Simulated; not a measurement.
# Calculations on O

Part 1: A change

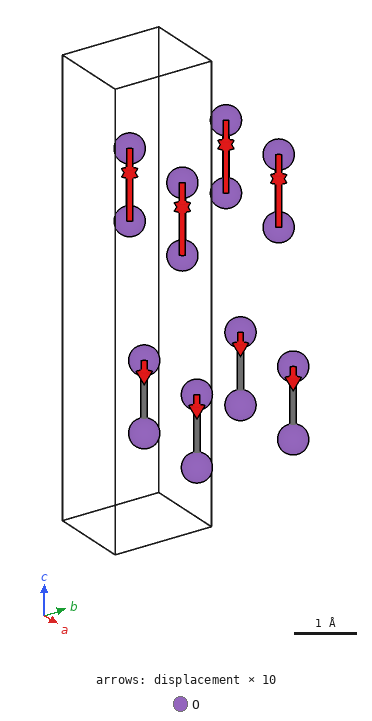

A symmetric starting cell of O. The red arrows show how the atoms are displaced (without the part that the change of the cell carries along), magnified 10 times. Besides, the cell is strained by +2.3 % along c and −0.7 % across it (volume +0.9 %). Style: ball-and-stick. Shown: the cell of the calculation, repeated 2 × 2 × 1 with one cell outlined, slightly off an axis.

All numbers below come from DFT PBE, scalar-relativistic, plane waves, PAW. Set-up: plane-wave cutoff 420 eV; k-point mesh 18 × 18 × 6; occupations gaussian; smearing width 0.1 eV; no spin polarisation.

How are the atoms displaced, and what does the calculation give?

Atoms are displaced by up to 0.10 Å (root mean square over those that move 0.07 Å) relative to the cell. No relaxation follows. The starting cell wasn't computed here and needn't be at equilibrium, so the pressure needn't be due to the change alone. The pressure is 24.1 GPa (not all of it need come from the change, since the unchanged cell can be under pressure at this level too). The principal stresses (compression positive) are 61.8 GPa along c and 5.3 GPa across it. The largest forces, 13 eV/Å, act on 2 O atoms of the calculation's cell. The forces mostly point back along the displacements (cosine −0.92). Some distances before and after: O–O 1.220 → 1.090 to 1.203 Å. The space group (tolerance 0.01 Å) goes from P6_3/mmc (No. 194) to P3m1 (No. 156).

Part 2: A change

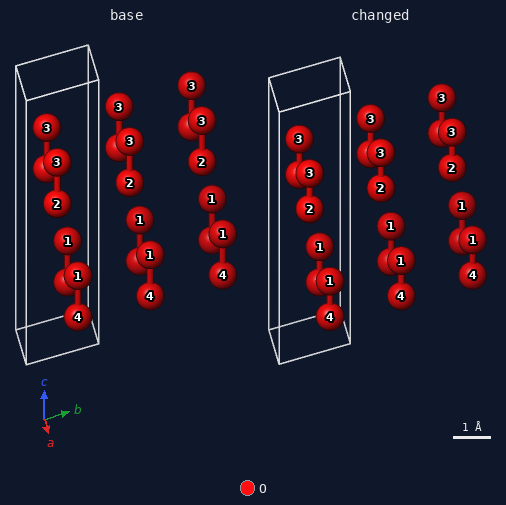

Left: a symmetric starting cell of O. Right: the same structure after one change, at the same scale. A ball-and-stick model of the cell of the calculation, repeated 2 × 3 × 1 with one cell outlined, seen from a free direction.

The calculation used an electronic-structure code, DFT PBE, scalar-relativistic, plane waves, PAW. (plane-wave cutoff 420 eV; k-point mesh 21 × 21 × 6; occupations gaussian; smearing width 0.1 eV; no spin polarisation)

What distinguishes the right structure from the left one?

The cell is strained by −4.5 % along c and −1.5 % across it (volume −7.4 %) and atoms are displaced by 0.06 Å relative to the cell: O1 0.06 Å along −c. No relaxation follows. The starting cell wasn't computed here and needn't be at equilibrium, so the pressure needn't be due to the change alone.

What does the change do?

The pressure is 68.3 GPa (not all of it need come from the change, since the unchanged cell can be under pressure at this level too). The principal stresses (compression positive) are 191.6 GPa along c and 6.6 GPa across it. The largest forces, 21 eV/Å, act on O1, O2, O3 and O4; on O4 it points along −c. The forces point straight back along the displacements (cosine −1.00). Some distances before and after: O–O 1.220 → 1.050 Å. The space group stays P6_3/mmc (No. 194).

Part 3: Distortion

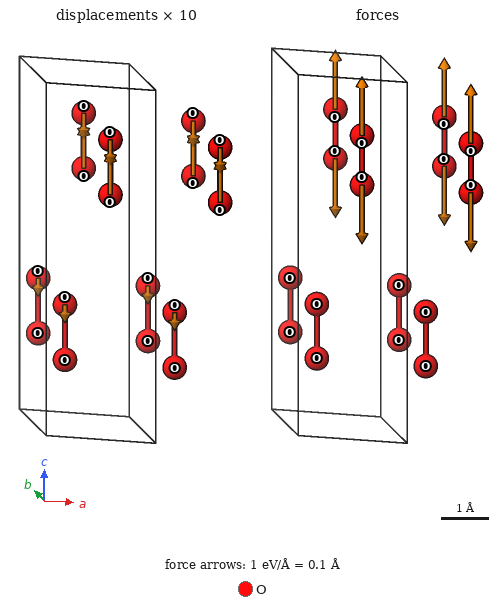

Left: a symmetric starting cell of O, with orange arrows for the displacements applied to it (without the part that the change of the cell carries along). Right: the displaced structure with the computed forces. Besides, the cell is strained by +2.3 % along c and −0.7 % across it (volume +0.9 %). The picture is a ball-and-stick view of the cell of the calculation, repeated 2 × 2 × 1 with one cell outlined, seen slightly off an axis.

Computed with DFT PBE, scalar-relativistic, plane waves, PAW. (plane-wave cutoff 420 eV; k-point mesh 18 × 18 × 6; occupations gaussian; smearing width 0.1 eV; no spin polarisation)

**Where do the forces point?**

Atoms are displaced by up to 0.10 Å (root mean square over those that move 0.07 Å) relative to the cell. No relaxation follows. The starting cell wasn't computed here and needn't be at equilibrium, so the pressure needn't be due to the change alone. The pressure is 24.1 GPa (not all of it need come from the change, since the unchanged cell can be under pressure at this level too). The principal stresses (compression positive) are 61.8 GPa along c and 5.3 GPa across it. The largest forces, 13 eV/Å, act on 2 O atoms of the calculation's cell. The forces mostly point back along the displacements (cosine −0.92). Among the bonded contacts that change: O–O 1.220 → 1.090 to 1.203 Å. The space group (tolerance 0.01 Å) goes from P6_3/mmc (No. 194) to P3m1 (No. 156).

Of two timed runs behind this (PBE single point; inputs of 4 atoms), the shorter took 14 s of wall time and the longer 24 s, on one thread (processor not recorded). Launch command: `dft run input.yaml --threads 1 --pin off --max-ram 1331MiB --backend cpu --events-out ev --progress --plain --runs-dir out`. The program was a development build.
